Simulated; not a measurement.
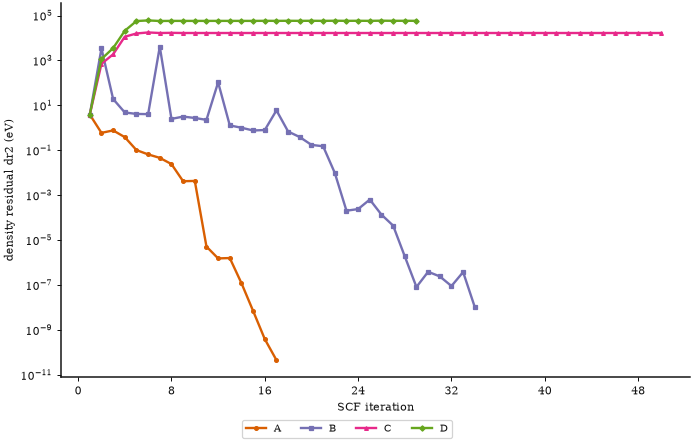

The same cell was run with different SCF settings; each curve is one run.
System: YbMg2 (P6_3/mmc, 12 atoms in the cell).
Method: DFT, PBE+U, PAW, plane waves, scalar-relativistic; cutoff 420 eV, 4×4×3 k-mesh, Fermi–Dirac smearing of 0.1 eV, collinear spins, U = 3.6 eV on Yb f.

A: default SCF settings
B: Broyden, beta 1.0, history 3, no preconditioner
C: linear mixing, beta 1.0, Kerker
D: linear mixing, beta 0.7, no preconditioner

Q: Which runs converged, and in how many iterations?

A: Run A converged in 17 iterations. Run B converged in 34 iterations. Run C stopped unconverged after 50 (divergence). Run D was cut off by the time limit at iteration 29 (the residual grew by about 4 orders of magnitude and ended in a two-step oscillation of the energy, not drawn).

Q: Which is quickest by iteration count?

A: Run A (default SCF settings), with 17 against 34 for the next.

The converged runs agree in energy within 1 meV per atom.

Time and hardware: 4 timed runs behind this (inputs of 12 atoms; 2 unconverged or failed) lasted 38 s to 12 min of wall time each, on 2 threads of Arm Neoverse V1. The hosts were shared, so the times are rough. The program was a development build.
